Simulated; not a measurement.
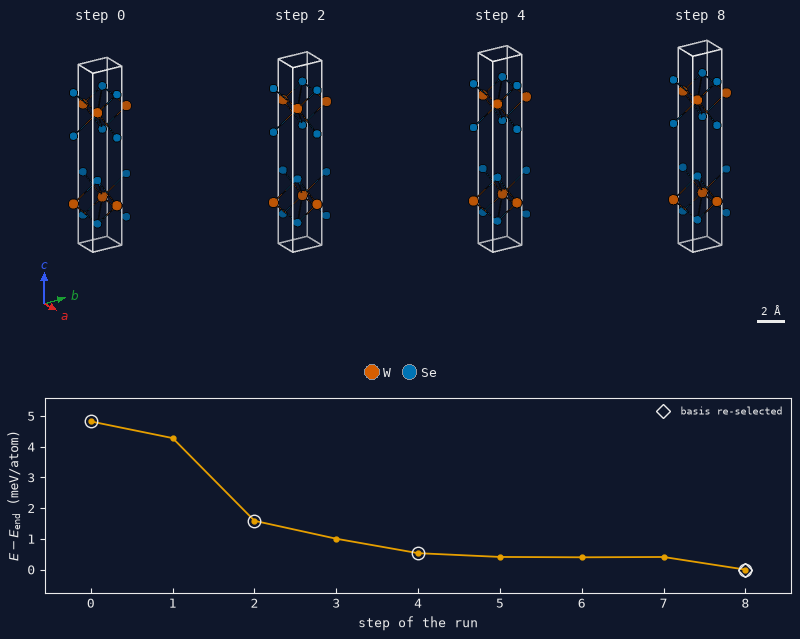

Frames of a relaxation of solid WSe₂ (set up in P6_3/mmc), marked on the history of the run. A ball-and-stick model of the cell of the calculation, seen slightly off an axis.

Level of theory: DFT PBE, scalar-relativistic, plane waves, PAW.

The input:
```yaml
crystal:
  lattice:
    - [3.3199329218, 0.0, 0.0]
    - [-1.6599664609, 2.8751462491, 0.0]
    - [0.0, 0.0, 13.7371873]
  atoms:
    - { symbol: W, position: [0.66666667, 0.33333333, 0.75] }
    - { symbol: W, position: [0.33333333, 0.66666667, 0.25] }
    - { symbol: Se, position: [0.33333333, 0.66666667, 0.87100079] }
    - { symbol: Se, position: [0.66666667, 0.33333333, 0.37100079] }
    - { symbol: Se, position: [0.33333333, 0.66666667, 0.62899921] }
    - { symbol: Se, position: [0.66666667, 0.33333333, 0.12899921] }
basis:
  ecutwfc: 420
kpoints:
  mp_grid: { grid: [12, 12, 2] }
hamiltonian:
  xc: pbe
scf:
  occupations: { method: gaussian, width: 0.02 }
output:
  forces: true
  stress: true
  eigenvalues: true
  write_density: true
  write_potential: true
  elf: true
  volumetric_format: npy
relax:
  adjacent_minimum: "off"
  f_tol: 0.005
  max_steps: 80
  cell: { stress_tol: 0.05 }
```

Command:
```bash
dft run input.yaml --threads 1 --pin off --max-ram 2560MiB --backend cpu --events-out ev --progress --plain --runs-dir out
```

> Describe the path.

The energy falls by 4.8 meV per atom in 7 accepted moves (8 points after the start). The largest force component goes from 0.26 to 0.0012 eV/Å. The pressure goes from 1.61 to 0.01 GPa. At 1 point the geometry stayed and the basis and grid were re-selected for the new cell (energy shift of 0.4 meV per atom at most each time). The largest moves relative to the cell, 0.14 Å, are those of Se3, Se4, Se5 and Se6. Se6 goes along +c. W stays in place. The volume changes by +9.6 %, with a = b 3.320 → 3.321 Å (0.0 %), c 13.737 → 15.044 Å (+9.5 %). Near-neighbour distances that change, for instance: W1–Se3 2.537 → 2.548 Å. The space group stays P6_3/mmc (No. 194). The run took 77 s on 1 thread of Intel(R) Xeon(R) 6975P-C (Granite Rapids), with other jobs on the host, peak memory 0.6 GiB. Energy changes below include the shifts from bases selected anew. From step 0 to 2: Se atoms move most (0.04 Å), volume +3.7 %, energy −3.2 meV per atom. From step 2 to 4: Se atoms move most (0.05 Å), volume +2.9 %, energy −1.1 meV per atom. From step 4 to 8: Se atoms move most (0.05 Å), volume +2.7 %, energy −0.5 meV per atom.
